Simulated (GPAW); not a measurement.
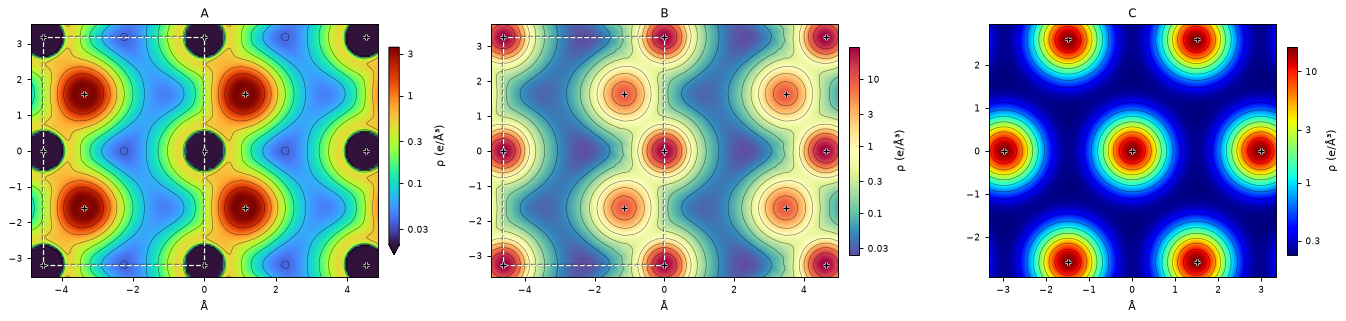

The valence charge density (pseudo) of 3 systems, each on a plane through atoms (crosses mark nuclei in the plane).

These are results of GPAW, Kohn-Sham DFT of a periodic cell, PBE, GPAW PAW data sets (gpaw-data 1.2.1), not measurements.

System 1: ZnO, the (011) plane of the conventional cell. Space group F-43m.

```yaml
crystal:
  lattice:
    - [4.62900, 0.00000, 0.00000]
    - [0.00000, 0.00000, -4.62900]
    - [0.00000, 4.62900, 0.00000]
  atoms:
    - { symbol: Zn, position: [0.50000, 0.50000, 0.00000] }
    - { symbol: Zn, position: [0.00000, 0.50000, 0.50000] }
    - { symbol: Zn, position: [0.00000, 0.00000, 0.00000] }
    - { symbol: Zn, position: [0.50000, 0.00000, 0.50000] }
    - { symbol: O, position: [0.75000, 0.75000, 0.25000] }
    - { symbol: O, position: [0.25000, 0.75000, 0.75000] }
    - { symbol: O, position: [0.25000, 0.25000, 0.25000] }
    - { symbol: O, position: [0.75000, 0.25000, 0.75000] }
```

System 2: GaN, the (110) plane of the conventional cell. Space group F-43m; a cell that goes back to a database of computed crystals (as listed there, or changed since), not necessarily the ambient phase; computed pressure about 13 GPa in this cell.

System 3: Nb, the (111) plane of the conventional cell. Space group Fm-3m; computed pressure about −3 GPa in this cell.

```xyz
4
Lattice="4.2300 0.0000 0.0000 0.0000 4.2300 0.0000 0.0000 0.0000 4.2300" Properties=species:S:1:pos:R:3 pbc="T T T"
Nb    0.0000    0.0000    0.0000
Nb    2.1150    2.1150    0.0000
Nb    2.1150    0.0000    2.1150
Nb    0.0000    2.1150    2.1150
```

Which map belongs to which system?

Answer. Panel A is system 2, GaN: the plane holds Ga and N. Ga–N (1.95 Å): the density is about 0.7 e/Å³ at the midpoint. Panel B is system 1, ZnO: the plane holds Zn and O. Zn–O (2.00 Å): ρ is about 0.57 e/Å³ halfway. Panel C is system 3, Nb: the plane holds Nb. Nb–Nb (2.99 Å): ρ at the midpoint is about 0.24 e/Å³.

Timing: 3 timed runs behind this (PBE single point) took 11 to 16 s of wall time each, on one thread of Intel Xeon 6975P-C (Granite Rapids) or Intel Xeon Platinum 8259CL (Skylake/Cascade Lake). The hosts were shared with other jobs, which can slow a run.
